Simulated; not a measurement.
# Run report: Hf8HO17, geometry relaxation (part 3 of 5)

The same run, continued: Hf8HO17 (slab, 26 atoms in the cell); DFT PBE+D3(BJ), scalar-relativistic, plane waves, PAW, spin-polarised; cutoff 420 eV, 3×3×1 k-mesh, Gaussian smearing of 0.05 eV, collinear spins. The structure derives from an entry of the Crystallography Open Database. The input holds or restrains some coordinates. It belongs to a series of runs on one base structure; here: 1 OH a cell, anchor, over a top O site.

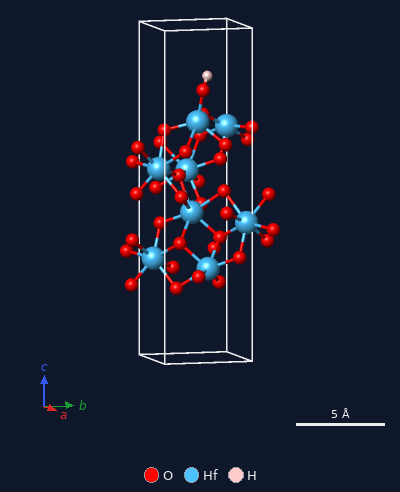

Fig. 1: The geometry at step 14 of the log (ball-and-stick view of the cell of the calculation, with the vacuum cut short, seen slightly off an axis; bonded neighbours outside the cell are drawn too).

## Log, continued
```
SCF iter  41: F=—  HF=-135466.274141 eV  |F-HF|=—  |Δ(HF+E_count)|=   1.67e-5  Δρ=9.98e-5 (↑5.95e-5 ↓9.98e-5)  dr2=1.11e-4  dr2_m=2.65e-5  M=2.227 μB ∫|m|=2.480 μB  β_m=0.85  ethr=8.29e-8  p=0.343 e·Å  D=8.12e-2 V/Å  ΔV_dip=-2.32 eV  dr2_dipole=7.40e-6  V_vac-E_F(+/−)=5.62/7.94 eV  ⟨swp⟩=2.5  Hψ=3257  notcnv=0  defer=270
SCF iter  42: F=—  HF=-135466.274161 eV  |F-HF|=—  |Δ(HF+E_count)|=   2.00e-5  Δρ=7.21e-5 (↑4.54e-5 ↓7.21e-5)  dr2=1.05e-4  dr2_m=1.39e-5  M=2.222 μB ∫|m|=2.475 μB  β_m=0.92  ethr=3.57e-8  p=0.343 e·Å  D=8.12e-2 V/Å  ΔV_dip=-2.33 eV  dr2_dipole=6.89e-6  V_vac-E_F(+/−)=5.62/7.94 eV  ⟨swp⟩=2.7  Hψ=3226  notcnv=0  defer=270
SCF iter  43: F=—  HF=-135466.274181 eV  |F-HF|=—  |Δ(HF+E_count)|=   2.05e-5  Δρ=6.23e-5 (↑4.74e-5 ↓6.23e-5)  dr2=1.11e-4  dr2_m=4.07e-6  M=2.220 μB ∫|m|=2.472 μB  β_m=0.85  ethr=3.38e-8  p=0.343 e·Å  D=8.12e-2 V/Å  ΔV_dip=-2.33 eV  dr2_dipole=3.02e-7  V_vac-E_F(+/−)=5.62/7.94 eV  ⟨swp⟩=2.7  Hψ=3164  notcnv=0  defer=270
SCF iter  44: F=—  HF=-135466.274198 eV  |F-HF|=—  |Δ(HF+E_count)|=   1.66e-5  Δρ=6.54e-5 (↑6.34e-5 ↓6.54e-5)  dr2=1.36e-4  dr2_m=5.33e-7  M=2.220 μB ∫|m|=2.472 μB  β_m=0.59  ethr=3.38e-8  p=0.342 e·Å  D=8.12e-2 V/Å  ΔV_dip=-2.32 eV  dr2_dipole=2.96e-7  V_vac-E_F(+/−)=5.62/7.94 eV  ⟨swp⟩=3.0  Hψ=3292  notcnv=0  defer=270
SCF iter  45: F=—  HF=-135466.274169 eV  |F-HF|=—  |Δ(HF+E_count)|=   2.90e-5  Δρ=1.70e-5 (↑1.51e-5 ↓1.70e-5)  dr2=1.35e-5  dr2_m=4.92e-7  M=2.221 μB ∫|m|=2.473 μB  β_m=0.64  ethr=3.38e-8  p=0.342 e·Å  D=8.12e-2 V/Å  ΔV_dip=-2.32 eV  dr2_dipole=3.32e-6  V_vac-E_F(+/−)=5.62/7.94 eV  ⟨swp⟩=2.7  Hψ=3095  notcnv=0  defer=270
SCF iter  46: F=-135466.274165 eV  HF=-135466.274176 eV  |F-HF|=1.10e-5  |Δ(HF+E_count)|=   6.75e-6  Δρ=1.13e-5 (↑9.32e-6 ↓1.13e-5)  dr2=9.81e-6  dr2_m=1.53e-7  M=2.224 μB ∫|m|=2.475 μB  ethr=4.34e-9  p=0.342 e·Å  D=8.11e-2 V/Å  ΔV_dip=-2.32 eV  dr2_dipole=5.65e-6  V_vac-E_F(+/−)=5.62/7.94 eV  ⟨swp⟩=30.3  Hψ=24788  notcnv=0
at 1 of the mixer's solves, the last at iteration 31, it left a direction of its history that read negative out of its fit and stepped the other way along it
SCF 1 converged in 46 iterations: F = -135466.274165 eV  dr2 = 9.81e-6
  greatest PAW one-centre occupation: 0.999 electrons in one spin orbital (limit 2), on the Hf atom at site 15 (counted from 0), in its partial waves of l = 0
relax step   1: F+E_penalty+E_count = -135466.27416466 eV  Δ(F+E_penalty+E_count) = +0.000e0 eV  max|allowed force component| = 3.358e0 eV/Å  Δτ_max = 0.0000 Å  (46 SCF iters, dr2 threshold 4.00e-5 eV, accepted)
Initial density: handed on by an earlier stage of this run
Starting moments: Σ|m| = 1 μB on 1 of 26 sites; this step starts from the density that it was given
Initial wavefunctions: those handed on with the density
iter 1 solved again at ethr=9.88e-5 eV; its pass at ethr=3.10e-3 eV (dr2=3.07e-1 eV) is discarded
SCF iter   1: F=—  HF=-135466.865366 eV  |F-HF|=—  |Δ(HF+E_count)|=         —  Δρ=5.27e-3 (↑3.94e-3 ↓5.27e-3)  dr2=3.14e-1  dr2_m=5.78e-2  M=1.974 μB ∫|m|=2.243 μB  β_m=1.00  ethr=9.88e-5  p=0.342 e·Å  D=8.11e-2 V/Å  ΔV_dip=-2.32 eV  dr2_dipole=7.58e-5  V_vac-E_F(+/−)=5.62/7.94 eV  ⟨swp⟩=2.0  Hψ=6291  notcnv=0  defer=262
efield: sawtooth ramp at fractional position 0.9854 (handed on by an earlier solve), width 0.0400; the density the first Hamiltonian is built on has a dipole p = 0.342 e·Å; the dipole correction subtracts the counter field D = 8.11e-2 V/Å, which shifts the + side's vacuum level by -2.32 eV against the − side's; the planar-averaged density in the ramp window peaks in size at 2.1e-6 e/Å³
preconditioner: auto → LDOS  [metal: Δε(μ)=0.027 eV  Ē_g=17.227 eV  σ=0.050 eV  W_gap=0.30  n_scr=156 (ndim 8)  ℏωp=23.1 eV  f_vac=0.576  D(μ)=12.25/eV (n_scr^D=58)]
spin=Collinear: LDOS preconditioning applied to the charge; magnetization (m = ρ↑ − ρ↓) channel mixes plain (no charge-response kernel on spin).
SCF iter   2: F=—  HF=-135466.861879 eV  |F-HF|=—  |Δ(HF+E_count)|=   3.49e-3  Δρ=3.64e-3 (↑2.36e-3 ↓3.64e-3)  dr2=2.06e-1  dr2_m=1.40e-2  M=1.866 μB ∫|m|=2.114 μB  β_m=0.45  ethr=9.88e-5  p=0.342 e·Å  D=8.10e-2 V/Å  ΔV_dip=-2.32 eV  dr2_dipole=1.33e-2  V_vac-E_F(+/−)=5.64/7.96 eV  ⟨swp⟩=2.0  Hψ=3095  notcnv=0  defer=265
density mixer auto → msr1: a metal under ldos (density of states about μ 0.47 of a free-electron gas's, 156 screened modes)
SCF iter   3: F=—  HF=-135466.828868 eV  |F-HF|=—  |Δ(HF+E_count)|=   3.30e-2  Δρ=2.03e-3 (↑1.33e-3 ↓2.03e-3)  dr2=9.51e-2  dr2_m=4.19e-3  M=1.870 μB ∫|m|=2.108 μB  β_m=0.70  ethr=6.63e-5  p=0.337 e·Å  D=8.00e-2 V/Å  ΔV_dip=-2.29 eV  dr2_dipole=1.84e-2  V_vac-E_F(+/−)=5.67/7.96 eV  ⟨swp⟩=2.0  Hψ=3165  notcnv=0  defer=265
SCF iter   4: F=—  HF=-135466.822124 eV  |F-HF|=—  |Δ(HF+E_count)|=   6.74e-3  Δρ=6.75e-4 (↑6.06e-4 ↓6.75e-4)  dr2=1.86e-2  dr2_m=1.14e-3  M=1.942 μB ∫|m|=2.180 μB  β_m=0.76  ethr=3.06e-5  p=0.324 e·Å  D=7.67e-2 V/Å  ΔV_dip=-2.20 eV  dr2_dipole=4.27e-3  V_vac-E_F(+/−)=5.75/7.95 eV  ⟨swp⟩=2.0  Hψ=3108  notcnv=0  defer=265
SCF iter   5: F=—  HF=-135466.826987 eV  |F-HF|=—  |Δ(HF+E_count)|=   4.86e-3  Δρ=9.64e-4 (↑6.56e-4 ↓9.64e-4)  dr2=1.47e-2  dr2_m=1.85e-3  M=2.017 μB ∫|m|=2.254 μB  β_m=0.65  ethr=5.98e-6  p=0.316 e·Å  D=7.49e-2 V/Å  ΔV_dip=-2.14 eV  dr2_dipole=1.05e-3  V_vac-E_F(+/−)=5.80/7.95 eV  ⟨swp⟩=2.2  Hψ=3213  notcnv=0  defer=264
SCF iter   6: F=—  HF=-135466.826357 eV  |F-HF|=—  |Δ(HF+E_count)|=   6.31e-4  Δρ=8.14e-4 (↑4.09e-4 ↓8.14e-4)  dr2=5.46e-3  dr2_m=1.77e-3  M=2.049 μB ∫|m|=2.286 μB  β_m=0.73  ethr=4.73e-6  p=0.312 e·Å  D=7.40e-2 V/Å  ΔV_dip=-2.12 eV  dr2_dipole=9.93e-5  V_vac-E_F(+/−)=5.83/7.94 eV  ⟨swp⟩=2.0  Hψ=3150  notcnv=0  defer=264
SCF iter   7: F=—  HF=-135466.827174 eV  |F-HF|=—  |Δ(HF+E_count)|=         —  Δρ=5.07e-4 (↑3.18e-4 ↓5.07e-4)  dr2=3.65e-3  dr2_m=6.97e-4  M=2.080 μB ∫|m|=2.320 μB  β_m=0.73  ethr=1.76e-6  p=0.311 e·Å  D=7.36e-2 V/Å  ΔV_dip=-2.11 eV  dr2_dipole=3.12e-6  V_vac-E_F(+/−)=5.84/7.94 eV  ⟨swp⟩=2.9  Hψ=3754  notcnv=0  defer=264
Mixer restart at iter 7: flushing history
SCF iter   8: F=—  HF=-135466.827953 eV  |F-HF|=—  |Δ(HF+E_count)|=   7.79e-4  Δρ=5.16e-4 (↑3.37e-4 ↓5.16e-4)  dr2=6.30e-3  dr2_m=4.62e-4  M=2.103 μB ∫|m|=2.343 μB  β_m=0.71  ethr=1.17e-6  p=0.311 e·Å  D=7.38e-2 V/Å  ΔV_dip=-2.11 eV  dr2_dipole=7.03e-6  V_vac-E_F(+/−)=5.83/7.95 eV  ⟨swp⟩=2.1  Hψ=3105  notcnv=0  defer=264
SCF iter   9: F=—  HF=-135466.827617 eV  |F-HF|=—  |Δ(HF+E_count)|=   3.37e-4  Δρ=3.67e-4 (↑2.42e-4 ↓3.67e-4)  dr2=4.34e-3  dr2_m=2.27e-4  M=2.108 μB ∫|m|=2.349 μB  β_m=0.79  ethr=1.17e-6  p=0.312 e·Å  D=7.39e-2 V/Å  ΔV_dip=-2.11 eV  dr2_dipole=1.48e-6  V_vac-E_F(+/−)=5.83/7.95 eV  ⟨swp⟩=2.2  Hψ=3049  notcnv=0  defer=264
SCF iter  10: F=—  HF=-135466.827284 eV  |F-HF|=—  |Δ(HF+E_count)|=   3.33e-4  Δρ=1.44e-4 (↑1.40e-4 ↓1.44e-4)  dr2=1.94e-3  dr2_m=6.04e-6  M=2.111 μB ∫|m|=2.354 μB  β_m=0.89  ethr=1.17e-6  p=0.313 e·Å  D=7.42e-2 V/Å  ΔV_dip=-2.13 eV  dr2_dipole=3.62e-6  V_vac-E_F(+/−)=5.82/7.94 eV  ⟨swp⟩=2.3  Hψ=3046  notcnv=0  defer=264
SCF iter  11: F=—  HF=-135466.827543 eV  |F-HF|=—  |Δ(HF+E_count)|=   2.59e-4  Δρ=2.06e-4 (↑2.06e-4 ↓1.95e-4)  dr2=1.56e-3  dr2_m=2.16e-5  M=2.096 μB ∫|m|=2.341 μB  β_m=0.66  ethr=6.25e-7  p=0.316 e·Å  D=7.48e-2 V/Å  ΔV_dip=-2.14 eV  dr2_dipole=3.48e-5  V_vac-E_F(+/−)=5.80/7.94 eV  ⟨swp⟩=2.0  Hψ=3174  notcnv=0  defer=264
SCF iter  12: F=—  HF=-135466.827433 eV  |F-HF|=—  |Δ(HF+E_count)|=   1.10e-4  Δρ=8.24e-5 (↑8.24e-5 ↓7.36e-5)  dr2=2.12e-4  dr2_m=8.39e-6  M=2.081 μB ∫|m|=2.325 μB  β_m=0.59  ethr=5.01e-7  p=0.316 e·Å  D=7.49e-2 V/Å  ΔV_dip=-2.14 eV  dr2_dipole=4.56e-5  V_vac-E_F(+/−)=5.80/7.94 eV  ⟨swp⟩=2.0  Hψ=3019  notcnv=0  defer=264
SCF iter  13: F=—  HF=-135466.827484 eV  |F-HF|=—  |Δ(HF+E_count)|=   5.15e-5  Δρ=5.64e-5 (↑3.91e-5 ↓5.64e-5)  dr2=5.40e-5  dr2_m=9.68e-6  M=2.070 μB ∫|m|=2.314 μB  β_m=0.60  ethr=6.82e-8  p=0.316 e·Å  D=7.49e-2 V/Å  ΔV_dip=-2.14 eV  dr2_dipole=2.29e-5  V_vac-E_F(+/−)=5.80/7.94 eV  ⟨swp⟩=2.5  Hψ=3163  notcnv=0  defer=264
iter 14 did not close the SCF: its close was put off for a magnetic moment that had not settled (scf_convergence_deferred on its scf_iter line)
SCF iter  14: F=-135466.827478 eV  HF=-135466.827498 eV  |F-HF|=2.03e-5  |Δ(HF+E_count)|=   1.41e-5  Δρ=4.33e-5 (↑2.32e-5 ↓4.33e-5)  dr2=2.93e-5  dr2_m=4.56e-6  M=2.067 μB ∫|m|=2.311 μB  β_m=0.54  ethr=1.73e-8  p=0.316 e·Å  D=7.49e-2 V/Å  ΔV_dip=-2.14 eV  dr2_dipole=6.15e-6  V_vac-E_F(+/−)=5.80/7.94 eV  ⟨swp⟩=19.9  Hψ=20897  notcnv=0
SCF iter  15: F=-135466.827472 eV  HF=-135466.827503 eV  |F-HF|=3.15e-5  |Δ(HF+E_count)|=   4.79e-6  Δρ=2.37e-5 (↑1.15e-5 ↓2.37e-5)  dr2=2.58e-5  dr2_m=6.17e-7  M=2.067 μB ∫|m|=2.311 μB  ethr=9.43e-9  p=0.316 e·Å  D=7.49e-2 V/Å  ΔV_dip=-2.14 eV  dr2_dipole=1.24e-5  V_vac-E_F(+/−)=5.80/7.94 eV  ⟨swp⟩=13.4  Hψ=18050  notcnv=0
SCF 2 converged in 15 iterations: F = -135466.827472 eV  dr2 = 2.58e-5
[... from here on the iterations of each SCF are left out, up to the last one ...]
relax step   2: F+E_penalty+E_count = -135466.82747174 eV  Δ(F+E_penalty+E_count) = -5.533e-1 eV  max|allowed force component| = 1.103e0 eV/Å  Δτ_max = 0.1969 Å  (15 SCF iters, dr2 threshold 1.00e-4 eV, accepted)
[... from here on the SCF iterations and repeated set-up lines of each step are left out, up to the last step ...]
SCF 3 converged in 15 iterations: F = -135467.156473 eV  dr2 = 3.92e-6
relax step   3: F+E_penalty+E_count = -135467.15647272 eV  Δ(F+E_penalty+E_count) = -3.290e-1 eV  max|allowed force component| = 7.245e-1 eV/Å  Δτ_max = 0.1947 Å  (15 SCF iters, dr2 threshold 7.60e-5 eV, accepted)
SCF 4 converged in 14 iterations: F = -135467.626707 eV  dr2 = 2.92e-6
relax step   4: F+E_penalty+E_count = -135467.62670747 eV  Δ(F+E_penalty+E_count) = -4.702e-1 eV  max|allowed force component| = 1.151e0 eV/Å  Δτ_max = 0.1964 Å  (14 SCF iters, dr2 threshold 5.66e-5 eV, accepted)
SCF 5 converged in 12 iterations: F = -135468.247137 eV  dr2 = 1.23e-5
relax step   5: F+E_penalty+E_count = -135468.24713711 eV  Δ(F+E_penalty+E_count) = -6.204e-1 eV  max|allowed force component| = 1.357e0 eV/Å  Δτ_max = 0.1951 Å  (12 SCF iters, dr2 threshold 1.00e-4 eV, accepted)
SCF 6 converged in 10 iterations: F = -135468.628284 eV  dr2 = 4.15e-5
relax step   6: F+E_penalty+E_count = -135468.62828352 eV  Δ(F+E_penalty+E_count) = -3.811e-1 eV  max|allowed force component| = 1.588e0 eV/Å  Δτ_max = 0.2000 Å  (10 SCF iters, dr2 threshold 1.00e-4 eV, accepted)
SCF 7 converged in 13 iterations: F = -135469.506446 eV  dr2 = 3.66e-5
relax step   7: F+E_penalty+E_count = -135469.50644602 eV  Δ(F+E_penalty+E_count) = -8.782e-1 eV  max|allowed force component| = 1.878e0 eV/Å  Δτ_max = 0.1950 Å  (13 SCF iters, dr2 threshold 1.00e-4 eV, accepted)
SCF 8 converged in 11 iterations: F = -135470.084714 eV  dr2 = 2.85e-5
relax step   8: F+E_penalty+E_count = -135470.08471450 eV  Δ(F+E_penalty+E_count) = -5.783e-1 eV  max|allowed force component| = 1.673e0 eV/Å  Δτ_max = 0.1933 Å  (11 SCF iters, dr2 threshold 1.00e-4 eV, accepted)
SCF 9 converged in 11 iterations: F = -135470.473421 eV  dr2 = 3.95e-5
relax step   9: F+E_penalty+E_count = -135470.47342061 eV  Δ(F+E_penalty+E_count) = -3.887e-1 eV  max|allowed force component| = 8.383e-1 eV/Å  Δτ_max = 0.1948 Å  (11 SCF iters, dr2 threshold 1.00e-4 eV, accepted)
SCF 10 converged in 11 iterations: F = -135470.695207 eV  dr2 = 4.90e-5
relax step  10: F+E_penalty+E_count = -135470.69520725 eV  Δ(F+E_penalty+E_count) = -2.218e-1 eV  max|allowed force component| = 7.987e-1 eV/Å  Δτ_max = 0.2000 Å  (11 SCF iters, dr2 threshold 1.00e-4 eV, accepted)
SCF 11 converged in 11 iterations: F = -135470.877588 eV  dr2 = 4.27e-5
relax step  11: F+E_penalty+E_count = -135470.87758847 eV  Δ(F+E_penalty+E_count) = -1.824e-1 eV  max|allowed force component| = 6.927e-1 eV/Å  Δτ_max = 0.1949 Å  (11 SCF iters, dr2 threshold 1.00e-4 eV, accepted)
SCF 12 converged in 11 iterations: F = -135471.042297 eV  dr2 = 5.17e-5
relax step  12: F+E_penalty+E_count = -135471.04229714 eV  Δ(F+E_penalty+E_count) = -1.647e-1 eV  max|allowed force component| = 6.125e-1 eV/Å  Δτ_max = 0.1949 Å  (11 SCF iters, dr2 threshold 1.00e-4 eV, accepted)
SCF 13 converged in 10 iterations: F = -135471.166532 eV  dr2 = 8.51e-5
relax step  13: F+E_penalty+E_count = -135471.16653238 eV  Δ(F+E_penalty+E_count) = -1.242e-1 eV  max|allowed force component| = 5.866e-1 eV/Å  Δτ_max = 0.1951 Å  (10 SCF iters, dr2 threshold 1.00e-4 eV, accepted)
SCF 14 converged in 11 iterations: F = -135471.264169 eV  dr2 = 1.17e-5
relax step  14: F+E_penalty+E_count = -135471.26416892 eV  Δ(F+E_penalty+E_count) = -9.764e-2 eV  max|allowed force component| = 3.951e-1 eV/Å  Δτ_max = 0.2000 Å  (11 SCF iters, dr2 threshold 1.00e-4 eV, accepted)
SCF 15 converged in 10 iterations: F = -135471.326997 eV  dr2 = 1.38e-5
relax step  15: F+E_penalty+E_count = -135471.32699662 eV  Δ(F+E_penalty+E_count) = -6.283e-2 eV  max|allowed force component| = 1.579e-1 eV/Å  Δτ_max = 0.1984 Å  (10 SCF iters, dr2 threshold 7.08e-5 eV, accepted)
SCF 16 converged in 11 iterations: F = -135471.357320 eV  dr2 = 1.68e-6
relax step  16: F+E_penalty+E_count = -135471.35732016 eV  Δ(F+E_penalty+E_count) = -3.032e-2 eV  max|allowed force component| = 2.050e-1 eV/Å  Δτ_max = 0.1957 Å  (11 SCF iters, dr2 threshold 3.98e-6 eV, accepted)
SCF 17 converged in 11 iterations: F = -135471.373371 eV  dr2 = 1.58e-6
relax step  17: F+E_penalty+E_count = -135471.37337148 eV  Δ(F+E_penalty+E_count) = -1.605e-2 eV  max|allowed force component| = 1.638e-1 eV/Å  Δτ_max = 0.1936 Å  (11 SCF iters, dr2 threshold 6.71e-6 eV, accepted)
SCF 18 converged in 10 iterations: F = -135471.384759 eV  dr2 = 5.65e-6
relax step  18: F+E_penalty+E_count = -135471.38475917 eV  Δ(F+E_penalty+E_count) = -1.139e-2 eV  max|allowed force component| = 3.600e-1 eV/Å  Δτ_max = 0.1996 Å  (10 SCF iters, dr2 threshold 1.71e-5 eV, accepted)
SCF 19 converged in 16 iterations: F = -135471.400999 eV  dr2 = 3.69e-5
relax step  19: F+E_penalty+E_count = -135471.40099851 eV  Δ(F+E_penalty+E_count) = -1.624e-2 eV  max|allowed force component| = 4.572e-1 eV/Å  Δτ_max = 0.1950 Å  (16 SCF iters, dr2 threshold 8.28e-5 eV, accepted)
SCF 20 converged in 9 iterations: F = -135471.431271 eV  dr2 = 4.76e-5
relax step  20: F+E_penalty+E_count = -135471.43127058 eV  Δ(F+E_penalty+E_count) = -3.027e-2 eV  max|allowed force component| = 5.568e-1 eV/Å  Δτ_max = 0.1951 Å  (9 SCF iters, dr2 threshold 1.00e-4 eV, accepted)
SCF 21 converged in 10 iterations: F = -135471.475214 eV  dr2 = 1.20e-5
relax step  21: F+E_penalty+E_count = -135471.47521393 eV  Δ(F+E_penalty+E_count) = -4.394e-2 eV  max|allowed force component| = 5.197e-1 eV/Å  Δτ_max = 0.1962 Å  (10 SCF iters, dr2 threshold 1.00e-4 eV, accepted)
SCF 22 converged in 13 iterations: F = -135471.529846 eV  dr2 = 6.95e-5
relax step  22: F+E_penalty+E_count = -135471.52984571 eV  Δ(F+E_penalty+E_count) = -5.463e-2 eV  max|allowed force component| = 5.867e-1 eV/Å  Δτ_max = 0.1953 Å  (13 SCF iters, dr2 threshold 1.00e-4 eV, accepted)
SCF 23 converged in 12 iterations: F = -135471.596239 eV  dr2 = 3.98e-5
relax step  23: F+E_penalty+E_count = -135471.59623871 eV  Δ(F+E_penalty+E_count) = -6.639e-2 eV  max|allowed force component| = 6.345e-1 eV/Å  Δτ_max = 0.1952 Å  (12 SCF iters, dr2 threshold 1.00e-4 eV, accepted)
SCF 24 converged in 12 iterations: F = -135471.674841 eV  dr2 = 5.20e-5
relax step  24: F+E_penalty+E_count = -135471.67484134 eV  Δ(F+E_penalty+E_count) = -7.860e-2 eV  max|allowed force component| = 5.721e-1 eV/Å  Δτ_max = 0.1952 Å  (12 SCF iters, dr2 threshold 1.00e-4 eV, accepted)
SCF 25 converged in 11 iterations: F = -135471.766557 eV  dr2 = 7.64e-5
relax step  25: F+E_penalty+E_count = -135471.76655654 eV  Δ(F+E_penalty+E_count) = -9.172e-2 eV  max|allowed force component| = 4.768e-1 eV/Å  Δτ_max = 0.1952 Å  (11 SCF iters, dr2 threshold 1.00e-4 eV, accepted)
SCF 26 converged in 9 iterations: F = -135471.872852 eV  dr2 = 8.58e-5
relax step  26: F+E_penalty+E_count = -135471.87285246 eV  Δ(F+E_penalty+E_count) = -1.063e-1 eV  max|allowed force component| = 3.715e-1 eV/Å  Δτ_max = 0.1952 Å  (9 SCF iters, dr2 threshold 1.00e-4 eV, accepted)
SCF 27 converged in 10 iterations: F = -135471.961818 eV  dr2 = 6.06e-5
relax step  27: F+E_penalty+E_count = -135471.96181808 eV  Δ(F+E_penalty+E_count) = -8.897e-2 eV  max|allowed force component| = 5.925e-1 eV/Å  Δτ_max = 0.1927 Å  (10 SCF iters, dr2 threshold 8.38e-5 eV, accepted)
SCF 28 converged in 13 iterations: F = -135471.971481 eV  dr2 = 4.84e-5
```

The PBE+D3(BJ) relaxation behind this (26 atoms in its input) took 22 min of wall time on 8 threads of Intel Xeon Platinum 8259CL (Skylake/Cascade Lake), with a peak memory of 5.5 GiB. Launch command: `dft run input.yaml --threads 8 --pin off --max-ram 20480MiB --backend cpu --events-out ev --progress --plain --runs-dir out`. The host was shared with other jobs. The program was a development build.
